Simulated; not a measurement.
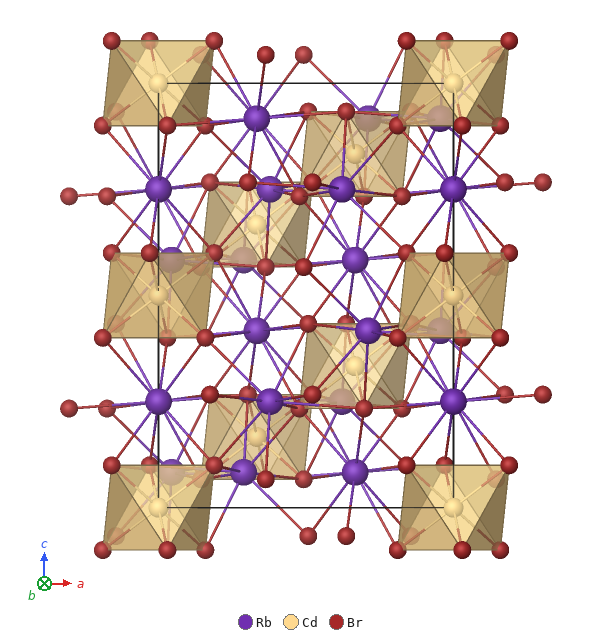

Structure drawing (polyhedral), viewed along the b axis. The frame is the conventional unit cell; atoms at its boundary are shown with their periodic copies. Some atoms of the next cells are drawn as well.

The cell measures a = 13.113 Å, b = 13.113 Å, c = 16.344 Å, α = 90.00°, β = 90.00°, γ = 120.00°.

Bonds are drawn for Br–Cd up to 3.43 Å, Br–Rb up to 4.40 Å (cut-off distances).

The composition is Rb₄CdBr₆.

State the lattice type.

Answer. Rhombohedral (trigonal R) lattice; the crystal system is trigonal.

What does the coordination shell of Cd look like?

Answer. Six Br in an octahedral arrangement at about 2.8 Å.

What shapes are drawn, and how do they link up?

Answer. The polyhedra are CdBr6 octahedra; they share no atoms with one another.

The starting point was a structure listed in the Materials Project. Earlier steps of the study may have refined or changed the cell and positions. It went into a calculation with the program.

Cost: the run behind this (22 atoms in its input) took 36 s (wall time) on one thread of Intel Xeon 6975P-C (Granite Rapids). Command: `dft run input.yaml --threads 1 --pin off --max-ram 2560MiB --backend cpu --events-out ev --progress --plain --runs-dir out`. The host was shared with other jobs. The program was a development build.
